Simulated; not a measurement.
Input

```
crystal:
  lattice:
    - [5.396657528, 0.0, 0.0]
    - [0.0, 3.4808800805, 0.0]
    - [0.0, 0.0, 5.8460821463]
  atoms:
    - { symbol: Ni, position: [0.9942832188, 0.75, 0.1901826734] }
    - { symbol: Ni, position: [0.0057167812, 0.25, 0.8098173266] }
    - { symbol: Ni, position: [0.5057167812, 0.25, 0.6901826734] }
    - { symbol: Ni, position: [0.4942832188, 0.75, 0.3098173266] }
    - { symbol: Ge, position: [0.8103268991, 0.75, 0.5874320982] }
    - { symbol: Ge, position: [0.1896731009, 0.25, 0.4125679018] }
    - { symbol: Ge, position: [0.6896731009, 0.25, 0.0874320982] }
    - { symbol: Ge, position: [0.3103268991, 0.75, 0.9125679018] }
basis:
  ecutwfc: 420
kpoints:
  mp_grid: { grid: [8, 12, 8] }
hamiltonian:
  xc: pbe
scf:
  occupations: { method: gaussian, width: 0.15 }
output:
  forces: true
  stress: true
  eigenvalues: true
  write_density: true
  write_potential: true
  elf: true
  volumetric_format: npy
```

Launched as:

```sh
dft run input.yaml --threads 2 --pin off --max-ram 5120MiB --backend cpu --events-out ev --progress --plain --runs-dir out
```

Below, planes, directions and counts refer to the conventional cell (a = 5.40 Å, b = 3.48 Å, c = 5.85 Å, α = 90.00°, β = 90.00°, γ = 90.00°).

Space group Pnma; computed without spin polarisation.

Method: DFT PBE, scalar-relativistic, plane waves, PAW.

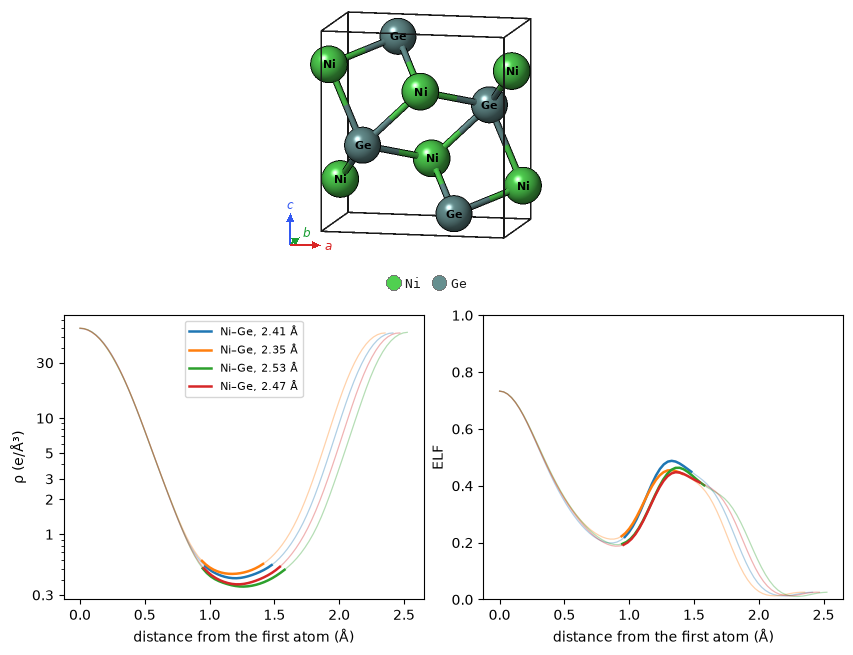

NiGe. Valence charge density (pseudo) and ELF along straight lines between neighbouring atoms. Thin, pale parts lie inside the atomic spheres. The structure is drawn too.

The density is the valence pseudo-density of a PAW calculation; it isn't the true density close to the nuclei.

Question: Compare the contacts.

Answer: Ni–Ge (2.41 Å): ρ is about 0.42 e/Å³ halfway; the ELF is about 0.45 at the midpoint.
Ni–Ge (2.35 Å): the density is about 0.46 e/Å³ at the midpoint; the ELF is about 0.40 at the midpoint.
Ni–Ge (2.53 Å): ρ at the midpoint is about 0.35 e/Å³; the ELF is about 0.40 at the midpoint.
Ni–Ge (2.47 Å): ρ at the midpoint is about 0.37 e/Å³; the ELF is about 0.40 at the midpoint.

Run time: a run of the PBE single point behind this (8 atoms in its input) took 1.8 min of wall time on 2 threads of AMD EPYC (Zen 3), with a peak memory of 1.2 GiB. The host was shared, and the program was a development build.
